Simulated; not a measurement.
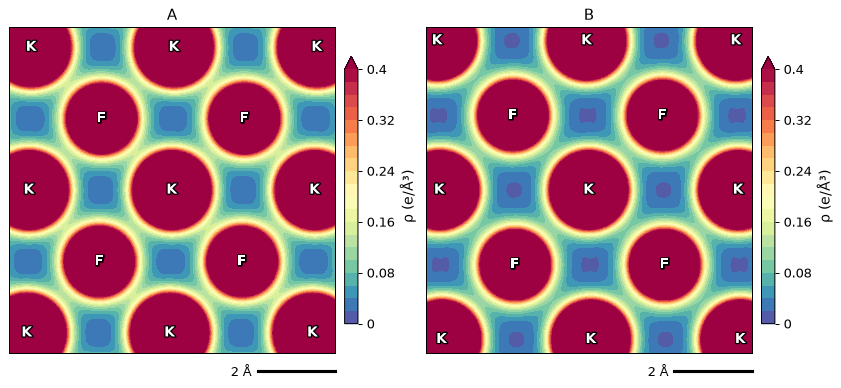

KF. The valence pseudo-density of two cells that differ in size and shape, on the (011) plane of each (indices in the axes of the calculation cell), at one length scale and on one colour scale; one has 17.7 and the other 20.6 Å³ an atom.

Space group I4/mmm.

These are results of an electronic-structure code, DFT r2SCAN, scalar-relativistic, plane waves, PAW, not measurements.

The larger cell:

```yaml
crystal:
  lattice:
    - [0.00000, 2.75371, 2.71360]
    - [2.75371, 0.00000, 2.71360]
    - [2.75371, 2.75371, 0.00000]
  atoms:
    - { symbol: K, position: [0.00000, 0.00000, 0.00000] }
    - { symbol: F, position: [0.50000, 0.50000, 0.50000] }
```

The smaller cell: a = 3.696 Å, b = 3.696 Å, c = 3.667 Å, α = 60.25°, β = 60.25°, γ = 59.49°.

### Which panel shows the smaller cell, and what does the compression change?

Panel A is the smaller cell, by 14 % in volume. From the larger cell to the smaller, the shortest K–F contact goes from 2.71 to 2.59 Å, and the density at its midpoint from 0.11 to 0.14 e/Å³; the pressure goes from −2.5 to 2.5 GPa; the Kohn–Sham gap goes from 6.4 eV to 7.2 eV.

Of two timed runs behind this (r2SCAN single point; inputs of 2 atoms), the shorter took 3.9 s of wall time and the longer 4.1 s, on one thread of Arm Neoverse V2. Launch command: `dft run input.yaml --threads 1 --pin off --max-ram 2560MiB --backend cpu --events-out ev --progress --plain --runs-dir out`. The hosts were shared, and the program was a development build.
